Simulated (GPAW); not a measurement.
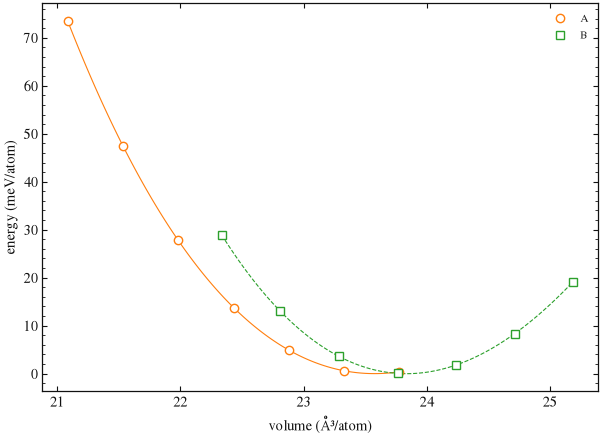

The figure compares two calculations of the energy against volume, each curve from its own zero. The first is for SnS₂, space group P-3m1 (No. 164).

The cell holds 3 atoms.

Calculation (GPAW 26.7.0): PAW DFT in plane waves, on a grid or in atomic orbitals, no spin polarisation; energies at scaled volumes of the given cell, shape and fractions fixed, counted from the fit's minimum, third-order Birch-Murnaghan fit. Level: PBE.

- k mesh: 8×8×5
- occupations: Fermi–Dirac
- smearing width: 0.05 eV
- potentials: GPAW PAW data sets (gpaw data 1.2.1)
- wave cutoff: 600 eV
- program settings: basis pw

In the second, Sn is replaced by Zr on all its sites, which gives ZrS₂ in the same structure.

### Which of A and B is the second calculation, and what did the change do?

B. The equilibrium volume rises from 23.58 to 23.84 Å³/atom (+1.1 %) and the bulk modulus rises from 72.3 to 87.9 GPa (+22 %).

For both, limits of the calculation: the atomic fractions, and in a volume scan the shape, are frozen while scaling, which makes layered, chain and framework solids too stiff.

V0 and the bulk modulus come from third-order Birch–Murnaghan fits.

Run times: of two timed runs behind this (PBE equation of state; inputs of 3 atoms), the shorter needed 3.6 min of wall time and the longer 5.2 min, on one thread of AMD EPYC 7R13 (Zen 3) or Arm Neoverse V1. The hosts were shared with other jobs, which can slow a run.
